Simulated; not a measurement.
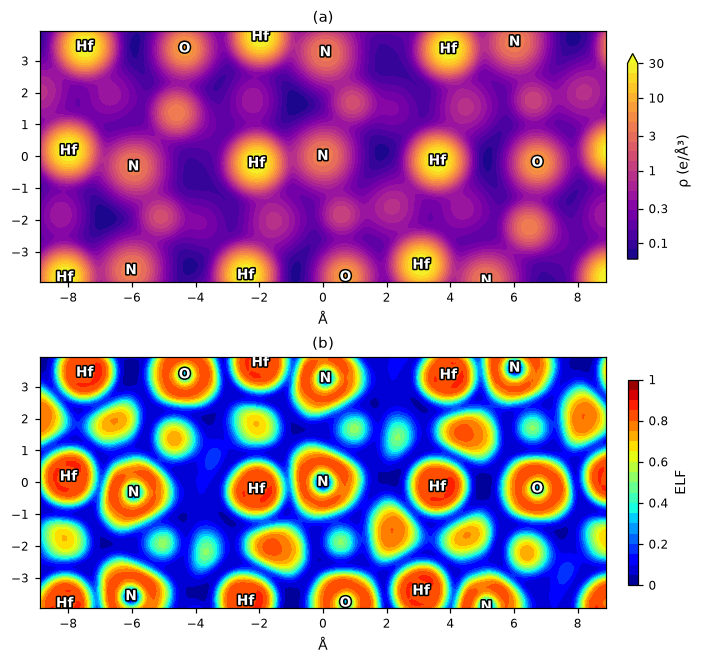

The picture shows: Hf2N2O. (a) valence charge density (pseudo); (b) ELF on the (111) plane of the conventional cell.

Space group C2/m; a cell that goes back to a database of computed crystals (as listed there, or changed since), not necessarily the ambient phase; started from the database structure prototype, which need not be the ambient phase.

The calculation used an electronic-structure code, DFT, PBE0, plane waves, PAW.

The density is the valence pseudo-density of a PAW calculation; it isn't the true density close to the nuclei.

Read the bonding off the picture.

Atoms in the plane: Hf, N and O. Atoms just off the plane (Hf, 0.7 Å away, N, 0.8 Å away and O, 0.9 Å away) can leave unmarked features too. Hf–N (2.10 Å): the density is about 0.83 e/Å³ at the midpoint; the ELF peaks at about 0.85 in the valence shell of N, 0.7 Å from its nucleus, and is about 0.25 at the midpoint; no shared electron pair shows on this line. Hf–N (2.12 Å): ρ is about 0.76 e/Å³ halfway; the ELF peaks at about 0.85 in the valence shell of N, 0.7 Å from its nucleus, and is about 0.25 at the midpoint (no shared electron pair shows on this line). Between the atoms the lowest density in this plane is 0.06 e/Å³. The features right at Hf lie inside the PAW spheres, where the map follows smoothed inner orbitals and isn't to be read closely.

Metal or insulator at this level of theory?

It is gapped, with a Kohn–Sham gap of 3.8 eV at the computed k-points (the band edges may lie off the mesh, which would make the gap smaller).

Cost: the PBE0 single point behind this (15 atoms in its input) took 2.1 min (wall time) on one NVIDIA H100 GPU, with 2 threads of AMD EPYC 7R13 (Zen 3). The host was shared, so the time is rough. The program was a development build.
